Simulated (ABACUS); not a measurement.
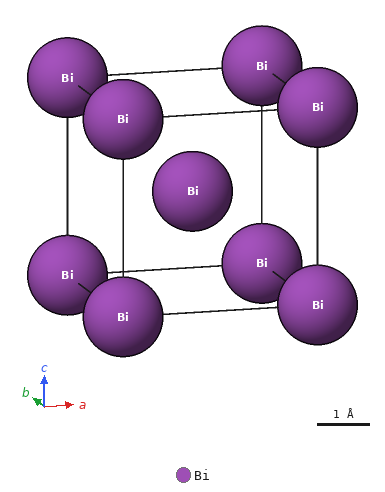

The input geometry (spheres-only view of the cell 2 times as large as that of the calculation, set on its symmetry axes, seen slightly off an axis).

Bi: band-structure run

Bi (Im-3m, 1 atom in the cell), computed with Kohn-Sham DFT of a periodic cell, LDA, PseudoDojo NC SR 0.4.1 LDA standard, no spin polarisation (ABACUS 3.10.1).

The structure derives from a Materials Project entry. It belongs to a series of runs on one base structure; here: bands on the converged density.

**Output**
```
ABACUS v3.10.1

               Atomic-orbital Based Ab-initio Computation at UStc

 ------------------------------------------------------------------------------------

 READING GENERAL INFORMATION
                           global_out_dir = OUT.Bi/
                           global_in_card = INPUT
                               pseudo_dir = ./
                              orbital_dir = ./
                                    DSIZE = 4
                                    GSIZE = 1

 READING UNITCELL INFORMATION
                                    ntype = 1
                  lattice constant (Bohr) = 1.88973
              lattice constant (Angstrom) = 1

 READING ATOM TYPE 1
                               atom label = Bi
                      L=0, number of zeta = 2
                      L=1, number of zeta = 2
                      L=2, number of zeta = 2
             number of atom for this type = 1

                        TOTAL ATOM NUMBER = 1
DIRECT COORDINATES
    atom                   x                   y                   z     mag                  vx                  vy                  vz
taud_Bi1            0.0000000000        0.0000000000        0.0000000000  0.0000        0.0000000000        0.0000000000        0.0000000000

                          Volume (Bohr^3) = 209.987
                             Volume (A^3) = 31.1169

 Lattice vectors: (Cartesian coordinate: in unit of a_0)
             -1.98143            +1.98143            +1.98143
             +1.98143            -1.98143            +1.98143
             +1.98143            +1.98143            -1.98143
 Reciprocal vectors: (Cartesian coordinate: in unit of 2 pi/a_0)
                   +0           +0.252343           +0.252343
            +0.252343                  +0           +0.252343
            +0.252343           +0.252343                  +0
 The esolver type has been set to : ksdft_lcao

                PAO radial cut off (Bohr) = 10

 Read in pseudopotential file is Bi.upf
                     pseudopotential type = NC
          exchange-correlation functional = SLAPWNOGXNOGC
                 nonlocal core correction = 1
                        valence electrons = 15
                                     lmax = 2
                           number of zeta = 3
                     number of projectors = 6
                           L of projector = 0
                           L of projector = 0
                           L of projector = 1
                           L of projector = 1
                           L of projector = 2
                           L of projector = 2
 XC functional updated to : pz
          exchange-correlation functional = PZ
     initial pseudo atomic orbital number = 9

 SETUP THE ELECTRONS NUMBER
            electron number of element Bi = 15
      total electron number of element Bi = 15
            AUTOSET number of electrons:  = 15
                           occupied bands = 8
                                   NLOCAL = 18
                                   NBANDS = 18
                                   NBANDS = 18
                                   NLOCAL = 18

%%%%%%%%%%%%%%%%%%%%%%%%%%%%%%%%%%%%%%%%%%%%%%%%%%%%%%%%%%%%%%%%%%%%%%%%%%%%%%%%%%%%%%%%%%%%%%%%%%%%%%%%%%
 Warning: the number of valence electrons in pseudopotential > 5 for Bi: [Xe] 4f14 5d10 6s2 6p3
 Pseudopotentials with additional electrons can yield (more) accurate outcomes, but may be less efficient.
 If you're confident that your chosen pseudopotential is appropriate, you can safely ignore this warning.
%%%%%%%%%%%%%%%%%%%%%%%%%%%%%%%%%%%%%%%%%%%%%%%%%%%%%%%%%%%%%%%%%%%%%%%%%%%%%%%%%%%%%%%%%%%%%%%%%%%%%%%%%%

 SETUP THE PLANE WAVE BASIS
 energy cutoff for charge/potential (unit:Ry) = 400
            fft grid for charge/potential = [ 45, 45, 45 ]
                        fft grid division = [ 3, 3, 3 ]
        big fft grid for charge/potential = [ 15, 15, 15 ]
                                     nbxx = 900
                                     nrxx = 24300

 SETUP PLANE WAVES FOR CHARGE/POTENTIAL
                    number of plane waves = 28483
                         number of sticks = 1259

 PARALLEL PW FOR CHARGE/POTENTIAL
     PROC   COLUMNS(POT)             PW
        1            315           7122
        2            314           7119
        3            315           7121
        4            315           7121
 --------------- sum -------------------
        4           1259          28483
                            number of |g| = 258
                                  max |g| = 36.1685
                                  min |g| = 0.127354

----------- Double Check Mixing Parameters Begin ------------
mixing_type: broyden
mixing_beta: 0.7
mixing_gg0: 1
mixing_gg0_min: 0.1
mixing_ndim: 8
----------- Double Check Mixing Parameters End ------------

 SETUP K-POINTS
                                    nspin = 1
                                   nkstot = 62
K-POINTS DIRECT COORDINATES
 KPOINTS    DIRECT_X    DIRECT_Y    DIRECT_Z  WEIGHT
       1  0.00000000  0.00000000  0.00000000  1.0000
       2  0.05000000 -0.05000000  0.05000000  1.0000
       3  0.10000000 -0.10000000  0.10000000  1.0000
       4  0.15000000 -0.15000000  0.15000000  1.0000
       5  0.20000000 -0.20000000  0.20000000  1.0000
       6  0.25000000 -0.25000000  0.25000000  1.0000
       7  0.30000000 -0.30000000  0.30000000  1.0000
       8  0.35000000 -0.35000000  0.35000000  1.0000
       9  0.40000000 -0.40000000  0.40000000  1.0000
      10  0.45000000 -0.45000000  0.45000000  1.0000
      11  0.50000000 -0.50000000  0.50000000  1.0000
      12  0.45000000 -0.45000000  0.50000000  1.0000
      13  0.40000000 -0.40000000  0.50000000  1.0000
      14  0.35000000 -0.35000000  0.50000000  1.0000
      15  0.30000000 -0.30000000  0.50000000  1.0000
      16  0.25000000 -0.25000000  0.50000000  1.0000
      17  0.20000000 -0.20000000  0.50000000  1.0000
      18  0.15000000 -0.15000000  0.50000000  1.0000
      19  0.10000000 -0.10000000  0.50000000  1.0000
      20  0.05000000 -0.05000000  0.50000000  1.0000
      21  0.00000000  0.00000000  0.50000000  1.0000
      22  0.00000000  0.00000000  0.45000000  1.0000
      23  0.00000000  0.00000000  0.40000000  1.0000
      24  0.00000000  0.00000000  0.35000000  1.0000
      25  0.00000000  0.00000000  0.30000000  1.0000
      26  0.00000000  0.00000000  0.25000000  1.0000
      27  0.00000000  0.00000000  0.20000000  1.0000
      28  0.00000000  0.00000000  0.15000000  1.0000
      29  0.00000000  0.00000000  0.10000000  1.0000
      30  0.00000000  0.00000000  0.05000000  1.0000
[... 32 further k points ...]

           k-point number in this process = 62
       minimum distributed K point number = 62

[... K-POINTS CARTESIAN COORDINATES: 62 rows ...]

[... K-POINTS DIRECT COORDINATES: 62 rows ...]

 SETUP PLANE WAVES FOR WAVE FUNCTIONS
     energy cutoff for wavefunc (unit:Ry) = 100
              fft grid for wave functions = [ 45, 45, 45 ]
                    number of plane waves = 4537
                         number of sticks = 375

 PARALLEL PW FOR WAVE FUNCTIONS
     PROC   COLUMNS(POT)             PW
        1             94           1135
        2             93           1134
        3             94           1134
        4             94           1134
 --------------- sum -------------------
        4            375           4537

 SET NONLOCAL PSEUDOPOTENTIAL PROJECTORS
 max number of nonlocal projetors among all species is 6

 -------------------------------------------
 NONSELF-CONSISTENT
 -------------------------------------------

 SETUP SEARCHING RADIUS FOR PROGRAM TO SEARCH ADJACENT ATOMS
                  longest orb rcut (Bohr) = 8
   longest nonlocal projector rcut (Bohr) = 2.54
                     search radius (Bohr) = 21.1
              searching radius is (Bohr)) = 21.1
         searching radius unit is (Bohr)) = 1.89
                         PeriodicBoundary = 1
                        Radius(unit:lat0) = 11.2
                                   glayer = [ 5, 5, 5 ]
                             glayer_minus = [ 4, 4, 4 ]

Find the coordinate range of the input atom(unit:lat0).
                                  min_tau = [ -23.8, -23.8, -23.8 ]
                                  max_tau = [ 23.8, 23.8, 23.8 ]
                                BoxNumber = [ 9, 9, 9 ]

 SETUP EXTENDED REAL SPACE GRID FOR GRID INTEGRATION
                          real space grid = [ 45, 45, 45 ]
                 big cell numbers in grid = [ 15, 15, 15 ]
             meshcell numbers in big cell = [ 3, 3, 3 ]
                        extended fft grid = [ 23, 23, 23 ]
                dimension of extened grid = [ 62, 62, 62 ]
                            UnitCellTotal = 125
              Atom number in sub-FFT-grid = 1
    Local orbitals number in sub-FFT-grid = 18
                                ParaV.nnr = 5265
                                 init_chg = file
 try to read charge from file
 Read in the charge density: OUT.Bi//Bi-CHARGE-DENSITY.restart

 LCAO ALGORITHM --------------- ION=   1  ELEC=   1--------------------------------
[... levels at 62 k points of this process ...]

 Density error is 0.00000000000
----------------------------------------------------------
     Energy           Rydberg                 eV
----------------------------------------------------------
 E_KohnSham     -163.8157311082      -2228.8273651080
 E_KS(sigma->0) -163.8156305820      -2228.8259973781
 E_Harris       -163.8157311082      -2228.8273651080
 E_band         -6.0777333650        -82.6918046886
 E_one_elec     -42.3203200786       -575.7974942522
 E_Hartree      30.6460972053        416.9615434534
 E_xc           -42.7998845222       -582.3223032434
 E_Ewald        -109.3414226603      -1487.6663756060
 E_entropy(-TS) -0.0002010525        -0.0027354598
 E_descf        0.0000000000         0.0000000000
 E_exx          0.0000000000         0.0000000000
 E_Fermi        0.8133049618         11.0655816927
----------------------------------------------------------

 charge density convergence is achieved
 final etot is -2228.8273651 eV
 EFERMI = 11.065581693 eV

 STATE ENERGY(eV) AND OCCUPATIONS    NSPIN == 1
 1/62 kpoint (Cartesian) = 0.0000 0.0000 0.0000 (893 pws)
       1       -11.2397      0.0322581
       2       -11.2397      0.0322581
       3       -11.2397      0.0322581
       4       -11.1040      0.0322581
       5       -11.1040      0.0322581
       6       -1.99915      0.0322581
       7        16.6505    9.97370e-51
       8        16.6505    9.97370e-51
       9        16.6505    9.97370e-51
      10        20.8283    5.13329e-87
      11        23.3666        0.00000
      12        23.3666        0.00000
      13        23.3666        0.00000
      14        25.6275        0.00000
      15        25.6275        0.00000
      16        81.9778        0.00000
      17        81.9778        0.00000
      18        81.9778        0.00000

 2/62 kpoint (Cartesian) = 0.0000 0.025234 0.0000 (889 pws)
       1       -11.2361      0.0322581
       2       -11.2361      0.0322581
       3       -11.2349      0.0322581
       4       -11.1074      0.0322581
       5       -11.1036      0.0322581
       6       -1.90891      0.0322581
       7        15.8974    3.46443e-44
       8        16.3520    3.90498e-48
       9        16.3520    3.90498e-48
      10        21.5796        0.00000
      11        23.4527        0.00000
      12        23.4665        0.00000
      13        23.4665        0.00000
      14        24.8357        0.00000
      15        26.0606        0.00000
      16        79.9793        0.00000
      17        79.9793        0.00000
      18        84.7338        0.00000

 3/62 kpoint (Cartesian) = 0.0000 0.050469 0.0000 (891 pws)
       1       -11.2255      0.0322581
       2       -11.2255      0.0322581
       3       -11.2209      0.0322581
       4       -11.1172      0.0322581
       5       -11.1033      0.0322581
       6       -1.63955      0.0322581
       7        14.4670    9.21562e-32
       8        15.5698    2.42878e-41
       9        15.5698    2.42878e-41
      10        22.8756        0.00000
      11        22.9922        0.00000
      12        23.7005        0.00000
      13        23.7005        0.00000
      14        23.7164        0.00000
      15        27.4322        0.00000
      16        66.5323        0.00000
      17        68.1677        0.00000
      18        68.1677        0.00000

 4/62 kpoint (Cartesian) = 0.0000 0.075703 0.0000 (894 pws)
       1       -11.2080      0.0322581
       2       -11.2080      0.0322581
       3       -11.1991      0.0322581
       4       -11.1326      0.0322581
       5       -11.1064      0.0322581
       6       -1.19705      0.0322581
       7        13.0168    3.63859e-19
       8        14.5305    2.58906e-32
       9        14.5305    2.58906e-32
      10        20.9755    2.70603e-88
      11        23.9212        0.00000
      12        23.9212        0.00000
      13        23.9591        0.00000
      14        24.1757        0.00000
      15        29.7120        0.00000
      16        47.5780        0.00000
      17        52.0842        0.00000
      18        52.0842        0.00000

 5/62 kpoint (Cartesian) = 0.0000 0.10094 0.0000 (888 pws)
       1       -11.1842      0.0322581
       2       -11.1842      0.0322581
       3       -11.1718      0.0322581
       4       -11.1521      0.0322581
       5       -11.1163      0.0322581
       6      -0.595876      0.0322581
       7        11.7377    4.68577e-08
       8        13.4314    9.10999e-23
       9        13.4314    9.10999e-23
      10        19.2432    3.01239e-73
      11        24.1097        0.00000
      12        24.1097        0.00000
      13        24.6486        0.00000
      14        24.8635        0.00000
      15        31.8875        0.00000
      16        39.9485        0.00000
      17        44.0590        0.00000
      18        44.0590        0.00000

 6/62 kpoint (Cartesian) = 0.0000 0.12617 0.0000 (881 pws)
       1       -11.1740      0.0322581
       2       -11.1554      0.0322581
       3       -11.1554      0.0322581
       4       -11.1415      0.0322581
       5       -11.1348      0.0322581
       6       0.136484      0.0322581
       7        10.6993      0.0322369
       8        12.4009    8.13794e-14
       9        12.4009    8.13794e-14
      10        17.8852    1.87955e-61
      11        24.3376        0.00000
      12        24.5740        0.00000
      13        24.5740        0.00000
      14        25.8317        0.00000
      15        31.1763        0.00000
      16        42.7356        0.00000
      17        42.7547        0.00000
      18        42.7547        0.00000

[... levels at 56 further k points ...]

 --------------------------------------------
 !FINAL_ETOT_IS -2228.827365107980 eV
 --------------------------------------------

 Output bands in file: OUT.Bi/BANDS_1.dat
```

**Standard output**
```
ABACUS v3.10.1

               Atomic-orbital Based Ab-initio Computation at UStc

 dft_functional readin is: pz
 dft_functional in pseudopot file is: SLAPWNOGXNOGC
 Please make sure this is what you need

%%%%%%%%%%%%%%%%%%%%%%%%%%%%%%%%%%%%%%%%%%%%%%%%%%%%%%%%%%%%%%%%%%%%%%%%%%%%%%%%%%%%%%%%%%%%%%%%%%%%%%%%%
 Warning: the number of valence electrons in pseudopotential > 5 for Bi: [Xe] 4f14 5d10 6s2 6p3
 Pseudopotentials with additional electrons can yield (more) accurate outcomes, but may be less efficient.
 If you're confident that your chosen pseudopotential is appropriate, you can safely ignore this warning.
%%%%%%%%%%%%%%%%%%%%%%%%%%%%%%%%%%%%%%%%%%%%%%%%%%%%%%%%%%%%%%%%%%%%%%%%%%%%%%%%%%%%%%%%%%%%%%%%%%%%%%%%%

 UNIFORM GRID DIM        : 45 * 45 * 45
 UNIFORM GRID DIM(BIG)   : 15 * 15 * 15
 ---------------------------------------------------------
 ---------------------------------------------------------
 SPIN    KPOINTS         PROCESSORS  THREADS     NBASE
 1       62              4           4           18
 ---------------------------------------------------------
 Use Systematically Improvable Atomic bases
 ---------------------------------------------------------
 ELEMENT ORBITALS        NBASE       NATOM       XC
 Bi      2s2p2d-8au      18          1
 ---------------------------------------------------------
 Initial plane wave basis and FFT box
 ---------------------------------------------------------
 -------------------------------------------
 NONSELF-CONSISTENT :
 -------------------------------------------
 START CHARGE      : file
 ITER       ETOT/eV          EDIFF/eV         DRHO     TIME/s
 GE1     -2.22882737e+03   0.00000000e+00   0.0000e+00   0.21
```

The run was set up as follows.

**Input file**
```
INPUT_PARAMETERS
suffix              Bi
calculation         nscf
basis_type          lcao
pseudo_dir          ./
orbital_dir         ./
symmetry            -1
dft_functional      pz
ecutwfc             100.0
pseudo_rcut         10
nspin               1
nbands              18
ks_solver           genelpa
smearing_method     fd
smearing_sigma      0.00367493
scf_thr             1e-07
scf_nmax            100
mixing_type         broyden
mixing_beta         0.7
init_chg            file
out_band            1
```

**File STRU**
```
ATOMIC_SPECIES
Bi 208.9804 Bi.upf

NUMERICAL_ORBITAL
Bi_confined-atom_8au_2s2p2d.orb

LATTICE_CONSTANT
1.8897261246

LATTICE_VECTORS
-1.9814305318 1.9814305318 1.9814305318
1.9814305318 -1.9814305318 1.9814305318
1.9814305318 1.9814305318 -1.9814305318

ATOMIC_POSITIONS
Direct

Bi
0.0
1
0.0000000000 0.0000000000 0.0000000000 1 1 1
```

**File KPT**
```
K_POINTS
8
Line
0.00000000 0.00000000 0.00000000 10 // G
0.50000000 -0.50000000 0.50000000 10 // H
0.00000000 0.00000000 0.50000000 10 // N
0.00000000 0.00000000 0.00000000 10 // G
0.25000000 0.25000000 0.25000000 10 // P
0.50000000 -0.50000000 0.50000000 1 // H
0.25000000 0.25000000 0.25000000 10 // P
0.00000000 0.00000000 0.50000000 1 // N
```

Run as:
```bash
OMP_NUM_THREADS=1 mpirun -np 4 abacus > log
```

**Results in brief**

| quantity | value |
| --- | --- |
| outcome | converged |
| space group (tolerance 0.01 Å) | Im-3m (229) |
| electrons treated | 15 |
| Fermi energy of the self-consistent step | 11.648 eV |
| hardware | 4 threads of Intel Xeon @ 2.90GHz (Ice Lake), 16 GiB of memory available, shared host |
| wall time | 0.6 s (CPU time 2.2 s) |
| peak memory | 0.36 GiB |

**Remarks**

Points of doubt noted for this run: home made orbitals. Spin–orbit coupling is left out, which matters for Bi.
